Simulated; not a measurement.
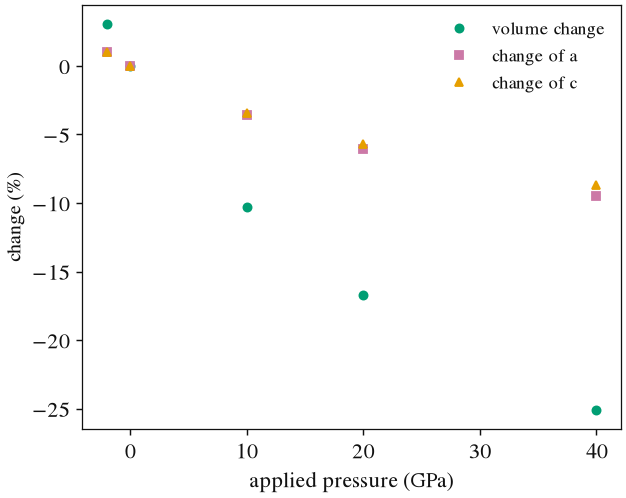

The picture above shows the volume change, change of a and change of c against applied pressure for Ge, space group P6_3/mmc (No. 194).

Structure:
```yaml
crystal:
  lattice:
    - [3.99560, 0.00000, 0.00000]
    - [-1.99780, 3.46030, 0.00000]
    - [0.00000, 0.00000, 6.60270]
  atoms:
    - { symbol: Ge, position: [0.66667, 0.33333, 0.06300] }
    - { symbol: Ge, position: [0.33333, 0.66667, 0.56300] }
    - { symbol: Ge, position: [0.66667, 0.33333, 0.43700] }
    - { symbol: Ge, position: [0.33333, 0.66667, 0.93700] }
```

Computed with an electronic-structure code: volume, enthalpy and cell of a crystal along a series of hydrostatic pressures at zero temperature, keeping its symmetry; changes are against the given cell; the k mesh follows the cell and the gap; plane waves with PAW datasets, Γ-centred k mesh. Level: r2SCAN, no spin polarisation.

| setting | value |
| --- | --- |
| wave cutoff | 500 eV |
| occupations | Gaussian |
| k mesh at zero pressure | 12×12×6 |
| smearing width at zero pressure | 0.01 eV |

The change of b equals the change of a.

The points at applied pressure 2 GPa and 5 GPa are left out of the plot. What values does the calculation give there?

```tsv
applied pressure (GPa)	volume change (%)	change of a (%)	change of c (%)
2	-2.57	-0.89	-0.82
5	-5.91	-2.05	-1.93
```

Limits of the calculation: a crossing between the sampled k points may be missed; the gap is small or closes, and spin-orbit coupling could change it; narrow smearing for a metal.

Timing: 7 timed runs behind this (inputs of 4 atoms) needed 35 to 56 s of wall time each (median 43 s), on one thread of Intel Xeon 6975P-C (Granite Rapids). For example: r2SCAN cell relaxation, 56 s. Launch command: `dft run input.yaml --threads 1 --pin off --max-ram 2560MiB --backend cpu --events-out ev --progress --plain --runs-dir out`. The hosts were shared, and the program was a development build.
